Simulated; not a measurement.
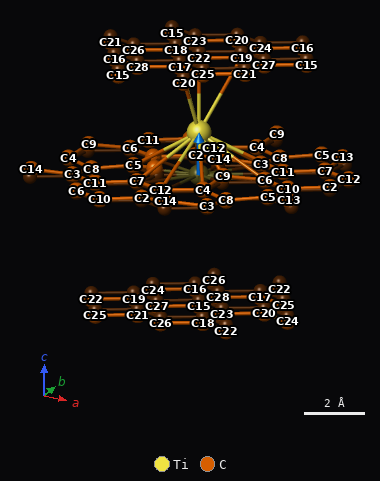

This is a relaxation of a defect cell of composition TiC27. The starting structure is drawn faded, the final one solid; blue arrows show the displacements, at their true length.

The picture is a ball-and-stick view of the atoms within 5.8 Å of the atom that moves most (axes of the conventional cell (3 times the calculation's cell) (origin shifted)), seen slightly off an axis. Lengths and directions refer to the drawn axes.

Case: Ti on a C site (c), charge +0, atoms relaxed at the host's cell.

All numbers below come from DFT PBE, scalar-relativistic, plane waves, PAW.

The input:
```yaml
crystal:
  lattice:
    - [-4.9330325265, -4.2721314856, 0.0]
    - [1.2332581316, -6.4081972285, 0.0]
    - [-1.2332581316, -3.5601095714, 8.5756686354]
  atoms:
    - { symbol: Ti, position: [0.7967237231, 0.939580866, 0.7526859734] }
    - { symbol: C, position: [0.939580866, 0.5110094374, 0.7526859734] }
    - { symbol: C, position: [0.5110094374, 0.7967237231, 0.7526859734] }
    - { symbol: C, position: [0.6538665803, 0.3681522946, 0.7526859734] }
    - { symbol: C, position: [0.2252951517, 0.6538665803, 0.7526859734] }
    - { symbol: C, position: [0.3681522946, 0.2252951517, 0.7526859734] }
    - { symbol: C, position: [0.0824380089, 0.0824380089, 0.7526859734] }
    - { symbol: C, position: [0.4633937967, 0.6062509395, 0.7526757528] }
    - { symbol: C, position: [0.6062509395, 0.177679511, 0.7526757528] }
    - { symbol: C, position: [0.177679511, 0.4633937967, 0.7526757528] }
    - { symbol: C, position: [0.3205366538, 0.0348223681, 0.7526757528] }
    - { symbol: C, position: [0.8919652252, 0.3205366538, 0.7526757528] }
    - { symbol: C, position: [0.0348223681, 0.8919652252, 0.7526757528] }
    - { symbol: C, position: [0.7491080824, 0.7491080824, 0.7526757528] }
    - { symbol: C, position: [0.9651776319, 0.1080347748, 0.2473242472] }
    - { symbol: C, position: [0.1080347748, 0.6794633462, 0.2473242472] }
    - { symbol: C, position: [0.6794633462, 0.9651776319, 0.2473242472] }
    - { symbol: C, position: [0.822320489, 0.5366062033, 0.2473242472] }
    - { symbol: C, position: [0.3937490605, 0.822320489, 0.2473242472] }
    - { symbol: C, position: [0.5366062033, 0.3937490605, 0.2473242472] }
    - { symbol: C, position: [0.2508919176, 0.2508919176, 0.2473242472] }
    - { symbol: C, position: [0.6318477054, 0.7747048483, 0.2473140266] }
    - { symbol: C, position: [0.7747048483, 0.3461334197, 0.2473140266] }
    - { symbol: C, position: [0.3461334197, 0.6318477054, 0.2473140266] }
    - { symbol: C, position: [0.4889905626, 0.2032762769, 0.2473140266] }
    - { symbol: C, position: [0.060419134, 0.4889905626, 0.2473140266] }
    - { symbol: C, position: [0.2032762769, 0.060419134, 0.2473140266] }
    - { symbol: C, position: [0.9175619911, 0.9175619911, 0.2473140266] }
basis:
  ecutwfc: 420
  xc_grid: 2
kpoints:
  mp_grid: { grid: [5, 5, 5], shift: [0.0, 0.0, 0.0] }
hamiltonian:
  xc: pbe
scf:
  occupations: { method: gaussian, width: 0.1 }
output:
  forces: true
  stress: false
  eigenvalues: true
  write_density: true
  write_potential: true
  elf: true
  volumetric_format: npy
relax:
  adjacent_minimum: "off"
  f_tol: 0.025
  max_steps: 45
```

Run as
```bash
dft run input.yaml --threads 4 --pin off --max-ram 10240MiB --backend cpu --events-out ev --progress --plain --runs-dir out
```

Which element moves most?

Answer. Titanium: up to 1.47 Å, against 0.26 Å for carbon.

What happened in the run?

Answer. The energy falls by 18.205 eV per cell of the calculation in 12 geometry steps. The largest force component goes from 26 to 0.025 eV/Å. The atom that moves furthest is Ti1 (1.47 Å along +c). Largest moves by element: Ti 1.47 Å, C 0.26 Å. The lattice vectors keep their values. Among the contacts that change: Ti1–C22 4.242 → 2.562 Å, Ti1–C17 4.475 → 2.936 Å, Ti1–C13 1.424 → 1.937 Å, Ti1–C3 2.467 → 2.848 Å. New near contacts form, among them: Ti1–C22 (4.24 → 2.56 Å). Among the angles between lasting bonds that change: Ti1–C6–C10 150.0° → 140.6°, Ti1–C9–C4 120.0° → 116.1°, C4–C9–C6 120.0° → 122.8°.

Limits of the set-up: the periodic images lie only 6.5 Å apart, so the values are limited by the cell's size.

Cost: the PBE relaxation behind this (28 atoms in its input) needed 3.9 min of wall time on 4 threads of Intel Xeon Platinum 8259CL (Skylake/Cascade Lake), with a peak memory of 1.3 GiB. The machine was shared with other jobs. The program was a development build.
